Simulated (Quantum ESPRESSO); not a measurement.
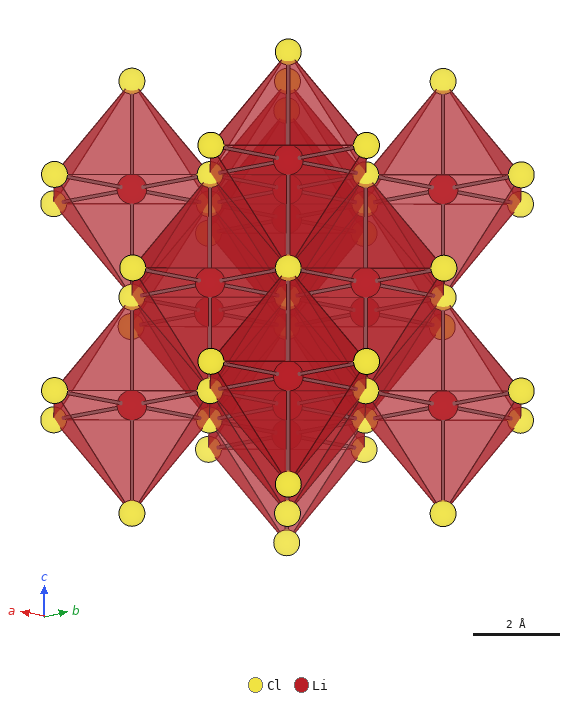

**Figure 1.** The structure as given in the input (polyhedral view of the cell 4 times as large as that of the calculation, set on its symmetry axes, seen at an oblique angle; polyhedra are completed across the faces of the cell). An atom can appear more than once, as a periodic image.

LiCl: relaxation of cell and atoms

- system: LiCl (2 atoms in the cell)
- method: Kohn-Sham DFT of a periodic cell, PBE with D2, PseudoDojo 0.4.1 SR PBE standard, no spin polarisation (Quantum ESPRESSO 7.5)

The structure derives from an entry of the Crystallography Open Database.

**Output**
```
Step          Energy          fmax
LBFGS:    0     -646.442418        0.103491
LBFGS:    1     -646.442848        0.092458
LBFGS:    2     -646.444498        0.002276
converged True
cell (A) [ 3.60207  3.60207  3.60207 60.      60.      60.     ]
energy -646.44449803 eV
forces (eV/A)
[[0. 0. 0.]
 [0. 0. 0.]]
stress (eV/A^3, Voigt)
[-0.00013772 -0.00013772 -0.00013772  0.          0.          0.        ]
Fermi level 3.5473 eV
```

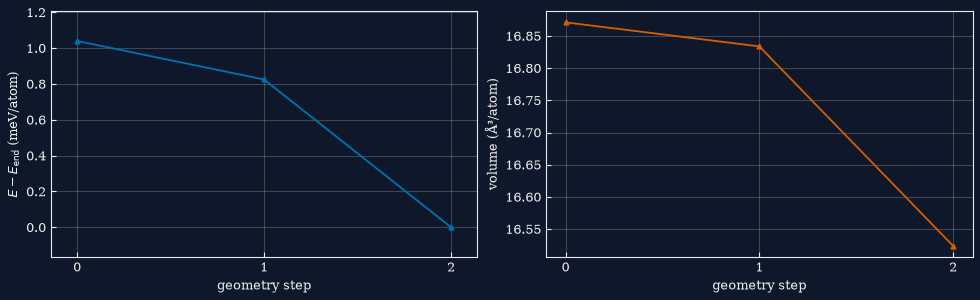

**Figure 2.** Progress of the relaxation, step by step (steps are counted from 0).

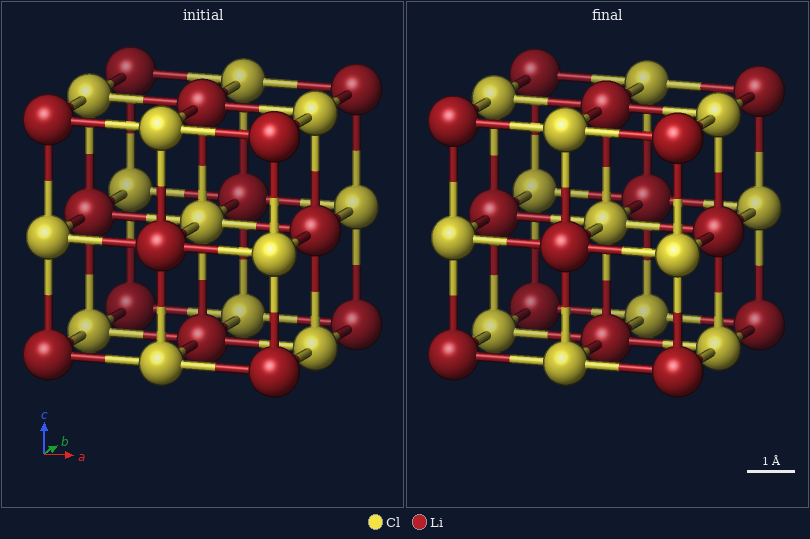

**Figure 3.** Before (left) and after (right) the relaxation, at one scale (ball-and-stick view of the cell 4 times as large as that of the calculation, set on its symmetry axes, seen slightly off an axis). The atoms keep their places relative to the cell (all moves are under 0.005 Å). Cell: a = b = c 5.130 → 5.094 Å (−0.7 %). Volume −2.1 %. Among the contacts that change: Cl1–Li2 2.565 → 2.547 Å. The space group stays Fm-3m (No. 225). After 2 geometry steps the energy has fallen by 1.0 meV per atom. All forces vanish by symmetry, so only the cell relaxes. (Atoms are counted from 1 in the order of the input.)

The run was set up as follows.

**The input**
```python
import numpy as np
from ase.calculators.espresso import Espresso, EspressoProfile
import spglib
from ase import Atoms
from ase.io import read

atoms = read('LiCl.cif')
cell, pos, num = spglib.standardize_cell((atoms.cell[:], atoms.get_scaled_positions(), atoms.numbers), to_primitive=True, symprec=1e-4)
atoms = Atoms(numbers=num, cell=cell, scaled_positions=pos, pbc=True)

input_data = {
    'control': {'calculation': 'scf', 'prefix': 'pwscf', 'outdir': './tmp', 'tprnfor': True, 'tstress': True, 'disk_io': 'low'},
    'system': {'ecutwfc': 74.0, 'nbnd': 10, 'occupations': 'smearing', 'smearing': 'fd', 'degauss': 0.00367493, 'vdw_corr': 'grimme-d2'},
    'electrons': {'conv_thr': 4e-10, 'electron_maxstep': 120, 'mixing_beta': 0.5},
}
pseudopotentials = {'Li': 'Li.upf', 'Cl': 'Cl.upf'}
profile = EspressoProfile(command='pw.x', pseudo_dir='pseudo')
dft = Espresso(profile=profile, input_data=input_data, pseudopotentials=pseudopotentials, kpts=(9, 9, 9), koffset=(0, 0, 0))
atoms.calc = dft

from ase.optimize import LBFGS
from ase.filters import FrechetCellFilter
done = LBFGS(FrechetCellFilter(atoms), trajectory='opt.traj').run(fmax=0.02, steps=30)
print('converged', done)
print('cell (A)', np.round(atoms.cell.cellpar(), 5))
print(f'energy {atoms.get_potential_energy():.8f} eV')
print('forces (eV/A)')
print(np.round(atoms.get_forces(), 6))
print('stress (eV/A^3, Voigt)')
print(np.round(atoms.get_stress(), 8))
print(f'Fermi level {dft.get_fermi_level():.4f} eV')
```

**File LiCl.cif**
```
data_LiCl
_cell_length_a 5.12954000
_cell_length_b 5.12954000
_cell_length_c 5.12954000
_cell_angle_alpha 90.00000000
_cell_angle_beta 90.00000000
_cell_angle_gamma 90.00000000
_space_group_name_H-M_alt 'Fm-3m'
_space_group_name_Hall '-F 4 2 3'
_space_group_IT_number 225
loop_
_space_group_symop_operation_xyz
'x,y,z'
'-x,-y,-z'
'-y,x,z'
'y,-x,-z'
'-x,-y,z'
'x,y,-z'
'y,-x,z'
'-y,x,-z'
'x,-y,-z'
'-x,y,z'
'-y,-x,-z'
'y,x,z'
'-x,y,-z'
'x,-y,z'
'y,x,-z'
'-y,-x,z'
'z,x,y'
'-z,-x,-y'
'z,-y,x'
'-z,y,-x'
'z,-x,-y'
'-z,x,y'
'z,y,-x'
'-z,-y,x'
'-z,x,-y'
'z,-x,y'
'-z,-y,-x'
'z,y,x'
'-z,-x,y'
'z,x,-y'
'-z,y,x'
'z,-y,-x'
'y,z,x'
'-y,-z,-x'
'x,z,-y'
'-x,-z,y'
'-y,z,-x'
'y,-z,x'
'-x,z,y'
'x,-z,-y'
'-y,-z,x'
'y,z,-x'
'-x,-z,-y'
'x,z,y'
'y,-z,-x'
'-y,z,x'
'x,-z,y'
'-x,z,-y'
'x,y+1/2,z+1/2'
'-x,-y+1/2,-z+1/2'
'-y,x+1/2,z+1/2'
'y,-x+1/2,-z+1/2'
'-x,-y+1/2,z+1/2'
'x,y+1/2,-z+1/2'
'y,-x+1/2,z+1/2'
'-y,x+1/2,-z+1/2'
'x,-y+1/2,-z+1/2'
'-x,y+1/2,z+1/2'
'-y,-x+1/2,-z+1/2'
'y,x+1/2,z+1/2'
'-x,y+1/2,-z+1/2'
'x,-y+1/2,z+1/2'
'y,x+1/2,-z+1/2'
'-y,-x+1/2,z+1/2'
'z,x+1/2,y+1/2'
'-z,-x+1/2,-y+1/2'
'z,-y+1/2,x+1/2'
'-z,y+1/2,-x+1/2'
'z,-x+1/2,-y+1/2'
'-z,x+1/2,y+1/2'
'z,y+1/2,-x+1/2'
'-z,-y+1/2,x+1/2'
'-z,x+1/2,-y+1/2'
'z,-x+1/2,y+1/2'
'-z,-y+1/2,-x+1/2'
'z,y+1/2,x+1/2'
'-z,-x+1/2,y+1/2'
'z,x+1/2,-y+1/2'
'-z,y+1/2,x+1/2'
'z,-y+1/2,-x+1/2'
'y,z+1/2,x+1/2'
'-y,-z+1/2,-x+1/2'
'x,z+1/2,-y+1/2'
'-x,-z+1/2,y+1/2'
'-y,z+1/2,-x+1/2'
'y,-z+1/2,x+1/2'
'-x,z+1/2,y+1/2'
'x,-z+1/2,-y+1/2'
'-y,-z+1/2,x+1/2'
'y,z+1/2,-x+1/2'
'-x,-z+1/2,-y+1/2'
'x,z+1/2,y+1/2'
'y,-z+1/2,-x+1/2'
'-y,z+1/2,x+1/2'
'x,-z+1/2,y+1/2'
'-x,z+1/2,-y+1/2'
'x+1/2,y,z+1/2'
'-x+1/2,-y,-z+1/2'
'-y+1/2,x,z+1/2'
'y+1/2,-x,-z+1/2'
'-x+1/2,-y,z+1/2'
'x+1/2,y,-z+1/2'
'y+1/2,-x,z+1/2'
'-y+1/2,x,-z+1/2'
'x+1/2,-y,-z+1/2'
'-x+1/2,y,z+1/2'
'-y+1/2,-x,-z+1/2'
'y+1/2,x,z+1/2'
'-x+1/2,y,-z+1/2'
'x+1/2,-y,z+1/2'
'y+1/2,x,-z+1/2'
'-y+1/2,-x,z+1/2'
'z+1/2,x,y+1/2'
'-z+1/2,-x,-y+1/2'
'z+1/2,-y,x+1/2'
'-z+1/2,y,-x+1/2'
'z+1/2,-x,-y+1/2'
'-z+1/2,x,y+1/2'
'z+1/2,y,-x+1/2'
'-z+1/2,-y,x+1/2'
'-z+1/2,x,-y+1/2'
'z+1/2,-x,y+1/2'
'-z+1/2,-y,-x+1/2'
'z+1/2,y,x+1/2'
'-z+1/2,-x,y+1/2'
'z+1/2,x,-y+1/2'
'-z+1/2,y,x+1/2'
'z+1/2,-y,-x+1/2'
'y+1/2,z,x+1/2'
'-y+1/2,-z,-x+1/2'
'x+1/2,z,-y+1/2'
'-x+1/2,-z,y+1/2'
'-y+1/2,z,-x+1/2'
'y+1/2,-z,x+1/2'
'-x+1/2,z,y+1/2'
'x+1/2,-z,-y+1/2'
'-y+1/2,-z,x+1/2'
'y+1/2,z,-x+1/2'
'-x+1/2,-z,-y+1/2'
'x+1/2,z,y+1/2'
'y+1/2,-z,-x+1/2'
'-y+1/2,z,x+1/2'
'x+1/2,-z,y+1/2'
'-x+1/2,z,-y+1/2'
'x+1/2,y+1/2,z'
'-x+1/2,-y+1/2,-z'
'-y+1/2,x+1/2,z'
'y+1/2,-x+1/2,-z'
'-x+1/2,-y+1/2,z'
'x+1/2,y+1/2,-z'
'y+1/2,-x+1/2,z'
'-y+1/2,x+1/2,-z'
'x+1/2,-y+1/2,-z'
'-x+1/2,y+1/2,z'
'-y+1/2,-x+1/2,-z'
'y+1/2,x+1/2,z'
'-x+1/2,y+1/2,-z'
'x+1/2,-y+1/2,z'
'y+1/2,x+1/2,-z'
'-y+1/2,-x+1/2,z'
'z+1/2,x+1/2,y'
'-z+1/2,-x+1/2,-y'
'z+1/2,-y+1/2,x'
'-z+1/2,y+1/2,-x'
'z+1/2,-x+1/2,-y'
'-z+1/2,x+1/2,y'
'z+1/2,y+1/2,-x'
'-z+1/2,-y+1/2,x'
'-z+1/2,x+1/2,-y'
'z+1/2,-x+1/2,y'
'-z+1/2,-y+1/2,-x'
'z+1/2,y+1/2,x'
'-z+1/2,-x+1/2,y'
'z+1/2,x+1/2,-y'
'-z+1/2,y+1/2,x'
'z+1/2,-y+1/2,-x'
'y+1/2,z+1/2,x'
'-y+1/2,-z+1/2,-x'
'x+1/2,z+1/2,-y'
'-x+1/2,-z+1/2,y'
'-y+1/2,z+1/2,-x'
'y+1/2,-z+1/2,x'
'-x+1/2,z+1/2,y'
'x+1/2,-z+1/2,-y'
'-y+1/2,-z+1/2,x'
'y+1/2,z+1/2,-x'
'-x+1/2,-z+1/2,-y'
'x+1/2,z+1/2,y'
'y+1/2,-z+1/2,-x'
'-y+1/2,z+1/2,x'
'x+1/2,-z+1/2,y'
'-x+1/2,z+1/2,-y'
loop_
_atom_site_label
_atom_site_type_symbol
_atom_site_symmetry_multiplicity
_atom_site_Wyckoff_symbol
_atom_site_fract_x
_atom_site_fract_y
_atom_site_fract_z
_atom_site_occupancy
Cl1 Cl 4 b 0.5000000000 0.0000000000 0.0000000000 1
Li1 Li 4 a 0.0000000000 0.0000000000 0.0000000000 1
```

Command:
```bash
OMP_NUM_THREADS=1 python run.py
```

**Summary**

| quantity | value |
| --- | --- |
| outcome | converged |
| space group (tolerance 0.01 Å) | Fm-3m (225) |
| electrons treated | 10 |
| free energy | −646.4446 eV |
| Fermi energy | 3.547 eV |
| gap on the k-point mesh | 6.45 eV |
| pressure | 0.02 GPa |
| final volume | 33.05 Å³ |
| largest force (length of the vector) at the end | under 0.001 eV/Å |
| final cell | a = 3.602 Å, b = 3.602 Å, c = 3.602 Å, α = 60.00°, β = 60.00°, γ = 60.00° |
| hardware | 1 thread of Arm Neoverse V2, 24 GiB of memory available, shared host |
| wall time | 34 s |
| peak memory | 0.09 GiB |
